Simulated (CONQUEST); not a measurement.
**Density-of-states run of CaSe**

CaSe (Fm-3m, 4 atoms in the cell), computed with Kohn-Sham DFT of a periodic cell, PBE with D2, PseudoDojo NC PBE, no spin polarisation (CONQUEST 1.3).

The structure derives from an entry of the Crystallography Open Database.

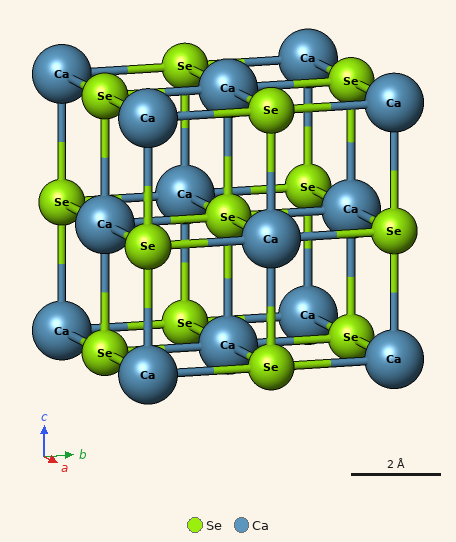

Fig. 1: The structure (ball-and-stick view of the cell 2 times as large as that of the calculation, set on its symmetry axes, seen slightly off an axis).

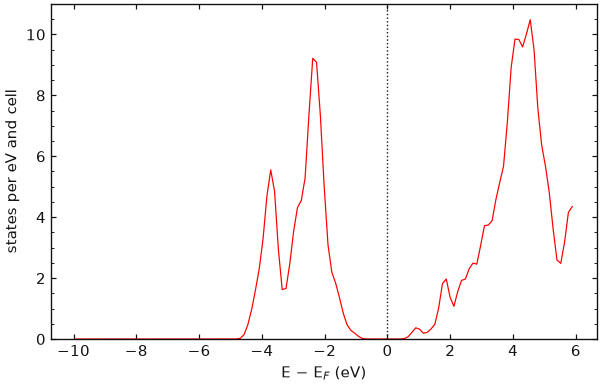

Fig. 2: Density of states from the levels on the mesh of the run, whose fine structure reflects that mesh, with energies from the Fermi level of the run. At the top of the window the curve may fall because the computed bands end.

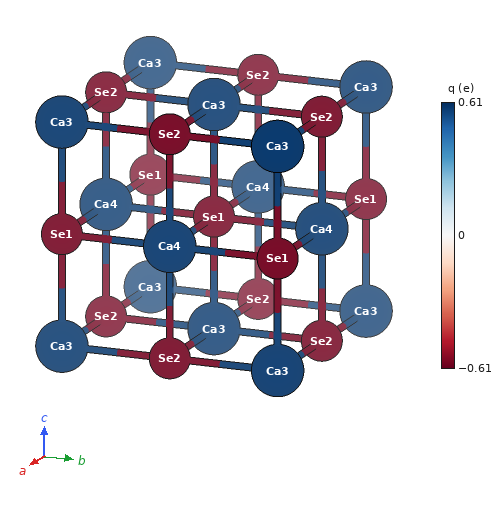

Fig. 3: Mulliken charges, as the colour of each atom (ball-and-stick view of the cell 2 times as large as that of the calculation, set on its symmetry axes, seen slightly off an axis; atoms are numbered from 1 in the order of the input). By element: Se −0.59 and Ca +0.59 e.

The input and output of the run follow.

## The input
```
IO.Title CaSe
IO.Coordinates coords.dat
IO.FractionalAtomicCoords F
IO.Iprint 2
IO.Iprint_init 1
General.NumberOfSpecies 2
General.PseudopotentialType hamann
General.DFT_D2 T
AtomMove.TypeOfRun static
AtomMove.FullStress T
Grid.GridCutoff 100
DM.SolutionMethod diagon
Diag.MPMesh T
Diag.GammaCentred T
Diag.MPMeshX 5
Diag.MPMeshY 5
Diag.MPMeshZ 4
Diag.kT 0.00183747
minE.SCTolerance 1e-6
SC.MaxIters 100
IO.AtomChargeOutput T
IO.writeDOS T
IO.write_proj_DOS T
IO.DumpChargeDensity T
IO.DumpTotPot T
%block ChemicalSpeciesLabel
1 78.960 Se
2 40.080 Ca
%endblock
```

Launched with:
```bash
Conquest, then PostProcessCQ with the Process lines added to Conquest_input
```

## What the program printed
```
Simulation cell dimensions:     7.8998 a0 x     7.8998 a0 x    11.1721 a0

      Atomic coordinates (a0)
         Atom         X         Y         Z  Species
            1    0.0000    0.0000    5.5860        1
            2    3.9499    3.9499    0.0000        1
            3    0.0000    0.0000    0.0000        2
            4    3.9499    3.9499    5.5860        2

         Monkhorst-Pack mesh:   5 x   5 x   4 gamma-centred
        This calculation includes non-local pseudopotentials,
         with a maximum core radius of      9.72104605

    Job title: CaSe
    Job to be run: static calculation

    Ground state search:
      Support functions represented with PAO basis
      1:1 PAO to SF mapping
      Non-spin-polarised electrons
      Solving for the K matrix using diagonalisation
      Using Fermi-Dirac smearing

    Integration grid size:     36 x   36 x   60

    Integration grid spacing:  0.219 a0 x 0.219 a0 x 0.186 a0

    Number of species:  2
    --------------------------------------------------------
    |   #  mass (au)  Charge (e)  SF Rad (a0)  NSF  Label  |
    --------------------------------------------------------
    |   1     78.960      16.000        6.803   14  Se     |
    |   2     40.080      10.000       10.094   13  Ca     |
    --------------------------------------------------------
          SCF tolerance:                 0.00000100
          SCF iterations:               100

    The functional used will be GGA PBE96

           radial cut-off to be used is taken to be max PAO cut-off radius for this species:    6.366323

           greatest ang. mom. for making density from PAOs:  2

           radial cut-off to be used is taken to be max PAO cut-off radius for this species:    9.721046

           greatest ang. mom. for making density from PAOs:  2
    Minimum blocs/proc is     1215. Maximum blocs/proc is     1215
    set_atom_dens: In set_atomic_density, electrons :      52.000000000000
 matrix_size & matrix_size_padH =           54          54

    Screened ion int: energy:    -240.154553983182 Ha

    new_SC_potl: Starting.  Tolerance:  0.10000E-05

    PulayMixSC: Starting Pulay mixing, A_up =  0.500 A_dn =  0.500
    PulayMixSC: Spin non-polarised calculation.
          Harris-Foulkes Energy            :      -320.194860618712653 Ha
          (TS=0 as O(N) or entropic contribution is negligible)
          DFT Total Energy                 :      -320.184865528934438 Ha
          Total number of electrons        :        52.000000000000483
    PulayMixSC: Pulay iteration     1 residual:              0.11969E-02
          Harris-Foulkes Energy            :      -320.190160661913808 Ha
          (TS=0 as O(N) or entropic contribution is negligible)
          DFT Total Energy                 :      -320.190143290775325 Ha
          Total number of electrons        :        52.000003328727757
    PulayMixSC: Pulay iteration     2 residual:              0.46688E-03
          Harris-Foulkes Energy            :      -320.190239312144286 Ha
          (TS=0 as O(N) or entropic contribution is negligible)
          DFT Total Energy                 :      -320.190265034060815 Ha
          Total number of electrons        :        52.000003370822562
    PulayMixSC: Pulay iteration     3 residual:              0.17158E-03
          Harris-Foulkes Energy            :      -320.190285222163936 Ha
          (TS=0 as O(N) or entropic contribution is negligible)
          DFT Total Energy                 :      -320.190285625361639 Ha
          Total number of electrons        :        52.000003454124858
    PulayMixSC: Pulay iteration     4 residual:              0.14757E-04
          Harris-Foulkes Energy            :      -320.190285670499236 Ha
          (TS=0 as O(N) or entropic contribution is negligible)
          DFT Total Energy                 :      -320.190285647839232 Ha
          Total number of electrons        :        52.000003236669777
    PulayMixSC: Pulay iteration     5 residual:              0.16837E-05
          Harris-Foulkes Energy            :      -320.190285658322864 Ha
          (TS=0 as O(N) or entropic contribution is negligible)
          DFT Total Energy                 :      -320.190285657674622 Ha
          Total number of electrons        :        52.000003221938648
    PulayMixSC: Pulay iteration     6 residual:              0.20677E-06
    PulayMixSC: Reached SCF tolerance of  0.20677E-06 after      6 iterations
      | Number of electrons      =        52.000003
      |* band energy as 2Tr[K.H] =       -64.235772481727537 Ha
      |  screened ion-ion energy =      -240.154553983181671 Ha
      |  Ha correction           =        -0.614842472402262 Ha
      |  XC correction           =       -15.153273805925686 Ha
      |* Harris-Foulkes energy   =      -320.190285658322864 Ha
      |* DFT total energy        =      -320.190285657674622 Ha
      |  estimated accuracy      =        -0.000000000648242 Ha
    get_E_and_F: Change in energy during last step of electronic optimisation:  0.12176E-07

    BIBLIOGRAPHY: Please consider citing the following references in the conquest.bib file

    CONQUEST:         Bowler2002pt, Miyazaki2004, Nakata2020
    Basis:            Bowler2019
    DM:               Bowler:2006xr
    Pseudopotentials: Hamann2013, Bowler2019
    XC functional:    Perdew1996
```

## File coords.dat
```
    7.8998399853     0.0000000000     0.0000000000
    0.0000000000     7.8998399853     0.0000000000
    0.0000000000     0.0000000000    11.1720608488
4
  0.0000000000   0.0000000000   5.5860304244 1 T T T
  3.9499199926   3.9499199926   0.0000000000 1 T T T
  0.0000000000   0.0000000000   0.0000000000 2 T T T
  3.9499199926   3.9499199926   5.5860304244 2 T T T
```

## Results in brief

```json
{"quantity": "outcome", "value": "converged"}
{"quantity": "space group (tolerance 0.01 Å)", "value": "Fm-3m (225)"}
{"quantity": "electrons treated", "value": "52"}
{"quantity": "free energy", "value": "−8712.8215 eV"}
{"quantity": "Fermi energy of the self-consistent step", "value": "−5.689 eV"}
{"quantity": "gap on the k-point mesh", "value": "1.89 eV"}
{"quantity": "hardware", "value": "1 thread of Intel Xeon (Sapphire Rapids), 16 GiB of memory available, shared host"}
{"quantity": "wall time", "value": "31 s"}
{"quantity": "peak memory", "value": "0.54 GiB"}
```

Points of doubt noted for this run: small atomic basis.
